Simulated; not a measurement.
AlPt. A set of calculations on one system.

Space group Pm-3m. The cell comes from a database of computed structures, not from a measurement.

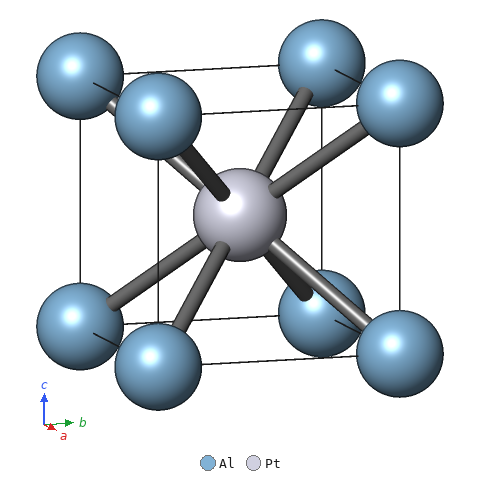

The conventional cell.

Input

```
crystal:
  lattice:
    - [3.091546, 0.0, 0.0]
    - [0.0, 3.091546, 0.0]
    - [0.0, 0.0, 3.091546]
  atoms:
    - { symbol: Al, position: [0.0, 0.0, 0.0] }
    - { symbol: Pt, position: [0.5, 0.5, 0.5] }
basis:
  ecutwfc: 420
  fft_grid_basis: typed
kpoints:
  mp_grid: { grid: [12, 12, 12] }
hamiltonian:
  xc: pbe
scf:
  occupations: { method: gaussian, width: 0.05 }
output:
  forces: true
  stress: true
  eigenvalues: true
  bader: true
  write_density: true
  volumetric_format: npy
  elf: true
```

Command:

```sh
dft run input.yaml --threads 2 --pin off --max-ram 5120MiB --backend cpu --events-out ev --progress --plain --runs-dir out
```

The picture shows the conventional cell (a = 3.09 Å, b = 3.09 Å, c = 3.09 Å, α = 90.00°, β = 90.00°, γ = 90.00°).

Computed with DFT PBE, scalar-relativistic, plane waves, PAW.

Core electrons are frozen (PAW), so the maps are meaningful between the atoms, not at the nuclei.

### 1. Bonding charge

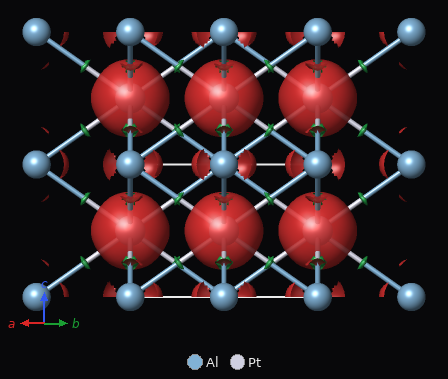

Density of the crystal less the sum of free-atom densities: green surfaces at +0.04 and red ones at −0.04 e/Å³, in the conventional cell, repeated, seen along [110] (the regions close to the nuclei are left out). Cores are masked to 0.8 Å (Al) and 0.9 Å (Pt).

Q: What does the deformation density say about the bonding?

A: Al–Pt (2.68 Å): Δρ is +0.04 e/Å³ at the midpoint.
Pt–Pt (3.09 Å): Δρ is +0.04 e/Å³ at the midpoint.
Over the whole cell, outside the masked cores, the largest gain, 0.04 e/Å³, lies 1.3 Å from a platinum nucleus and 1.4 Å from an aluminium one, and the largest loss lies at the edge of the masked cores of Al and Pt.
In all about 0.23 e an atom is rearranged against the free atoms.
Bader charges: Al +2.03 and Pt −2.03 e. Among metals such charges hang on how the charge between the atoms is shared out.

### 2. Moving an atom

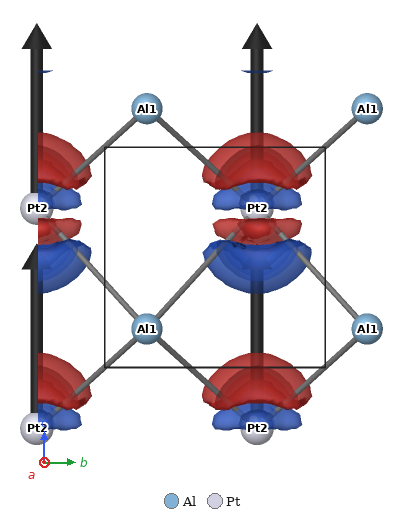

Pt2 was moved by 0.15 Å along [0 0 1] in the axes of the cell drawn (arrow, not to scale). Change of the density less the rigid motion of the neutral atom's own density: blue surfaces at +0.02 and red ones at −0.02 e/Å³, in the cell of the calculation (origin moved) seen along the a axis.

Q: How do the electrons respond beyond following the atom?

A: About 0.12 e is rearranged in the cell. Outside the cores the largest gain lies at the edge of the masked core of Pt, and the largest loss lies there too, on other sides.

Q: How much does the computed force on the atom change?

A: The force on it changes by 0.57 eV/Å along the move, against it: a stiffness of about 3.8 eV/Å² for this sublattice shift.

### 3. Change of volume

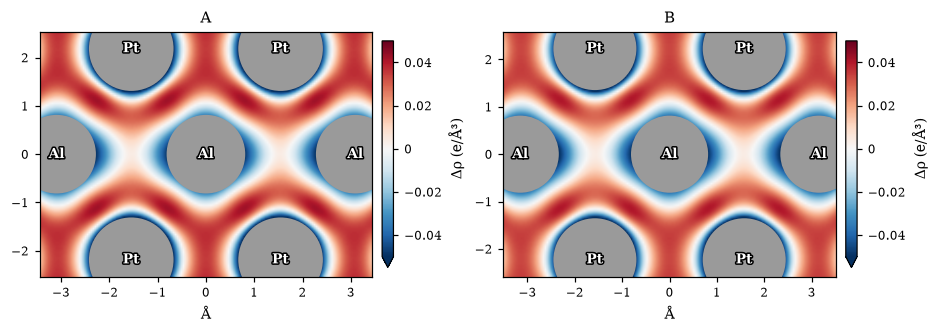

AlPt: deformation density on the (101̄) plane of the conventional cell at two volumes, with the same fractional coordinates and one colour scale. Grey discs cover the cores. Panel B has 106 % of the volume of panel A.

Q: What changes between the database cell and the scaled one?

A: From A to B, Al–Pt goes from 2.68 to 2.73 Å, and Δρ at its midpoint from +0.042 to +0.039 e/Å³. From A to B, Pt–Pt goes from 3.09 to 3.15 Å, and Δρ at its midpoint from +0.04 to +0.03 e/Å³. The pressure is −0.2 GPa in A and −9.6 GPa in B. The rearranged charge is 0.23 e an atom in A and 0.23 e in B.

### 4. Putting it together

The two pressures give a mean stiffness −ΔP/Δln V of about 161 GPa over this range, with the atoms held at their fractional positions.

Run times: 7.1 s (base cell), 13 s (moved atom) and 9.1 s (scaled cell), on 2 threads of Arm Neoverse V1, with other jobs on the host.
